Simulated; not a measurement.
```yaml
crystal:
  lattice:
    - [0.00000, 7.79215, 5.50200]
    - [0.00000, -7.79215, 5.50200]
    - [7.79215, 0.00000, -5.50200]
  atoms:
    - { symbol: P, position: [0.75000, 0.00000, 0.25000] }
    - { symbol: Al, position: [0.49760, 0.24725, 0.25000] }
    - { symbol: Al, position: [0.99725, 0.74760, 0.25000] }
    - { symbol: Al, position: [0.25000, 0.50000, 0.25000] }
    - { symbol: Al, position: [0.50275, 0.75275, 0.75034] }
    - { symbol: Al, position: [0.75000, 0.50000, 0.75000] }
    - { symbol: Al, position: [0.25000, 0.00000, 0.75000] }
    - { symbol: Al, position: [0.00240, 0.25240, 0.74966] }
    - { symbol: Ga, position: [0.24958, 0.75281, 0.00277] }
    - { symbol: Ga, position: [0.99719, 0.99995, 0.99676] }
    - { symbol: Ga, position: [0.50281, 0.49958, 0.00277] }
    - { symbol: Ga, position: [0.74995, 0.24719, 0.99676] }
    - { symbol: Ga, position: [0.00319, 0.50042, 0.50324] }
    - { symbol: Ga, position: [0.25042, 0.25319, 0.50324] }
    - { symbol: Ga, position: [0.75005, 0.74681, 0.49723] }
    - { symbol: Ga, position: [0.49681, 0.00005, 0.49723] }
    - { symbol: P, position: [0.74988, 0.99988, 0.49616] }
    - { symbol: P, position: [0.49927, 0.25052, 0.49980] }
    - { symbol: P, position: [0.00052, 0.74927, 0.49980] }
    - { symbol: P, position: [0.25192, 0.50192, 0.50158] }
    - { symbol: P, position: [0.50372, 0.75372, 0.00384] }
    - { symbol: P, position: [0.75073, 0.49948, 0.00020] }
    - { symbol: P, position: [0.24948, 0.00073, 0.00020] }
    - { symbol: P, position: [0.00034, 0.25034, 0.99842] }
    - { symbol: P, position: [0.75012, 0.24628, 0.25000] }
    - { symbol: P, position: [0.49966, 0.49808, 0.25000] }
    - { symbol: P, position: [0.99628, 0.00012, 0.25000] }
    - { symbol: P, position: [0.24808, 0.74966, 0.25000] }
    - { symbol: P, position: [0.49948, 0.99927, 0.74875] }
    - { symbol: P, position: [0.74927, 0.74948, 0.74875] }
    - { symbol: P, position: [0.25052, 0.25073, 0.75125] }
    - { symbol: P, position: [0.00073, 0.50052, 0.75125] }
```

Spin-polarised.

These are results of an electronic-structure code, DFT PBE, scalar-relativistic, plane waves, PAW, not measurements.

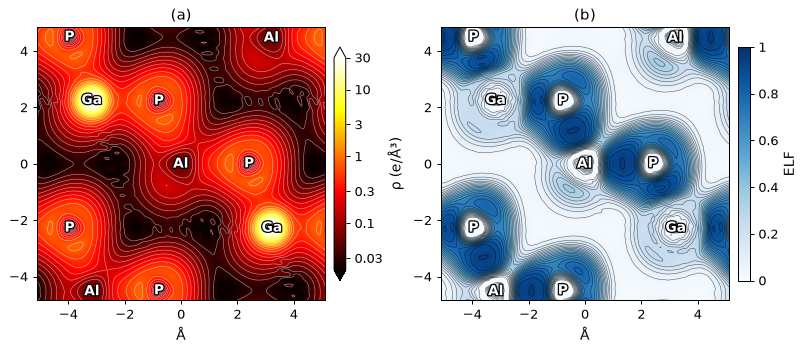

Al$_{7}$Ga$_{8}$P$_{17}$ (cell charge +1, with a compensating background) (cell with a defect). (a) valence electron density; (b) electron localisation function on the (010) plane of the calculation cell.

The density is the valence pseudo-density of a PAW calculation; it isn't the true density close to the nuclei.

### Read the bonding off the picture.

Atoms in the plane: Al, Ga and P.
Al–P (2.37 Å): ρ is about 0.52 e/Å³ halfway; the ELF peaks at about 0.95 between the atoms.
Ga–P (2.39 Å): ρ is about 0.5 e/Å³ halfway; the ELF peaks at about 0.90 in the valence shell of P, 0.7 Å from its nucleus, and is about 0.75 at the midpoint.
Al–P (2.41 Å): ρ is about 0.49 e/Å³ halfway; the ELF peaks at about 0.95 between the atoms.
Ga–P (2.42 Å): the density is about 0.49 e/Å³ at the midpoint; the ELF peaks at about 0.95 in the valence shell of P, 0.7 Å from its nucleus, and is about 0.75 at the midpoint.
The density dies away to nearly zero in the voids.

Cost: a run of the PBE relaxation behind this (32 atoms in its input) took 2.7 min of wall time on 4 threads of Arm Neoverse V1, with a peak memory of 2 GiB. Command: `dft run input.yaml --threads 4 --pin off --max-ram 6144MiB --backend cpu --events-out ev --progress --plain --runs-dir out`. The host was shared with other jobs. The program was a development build.
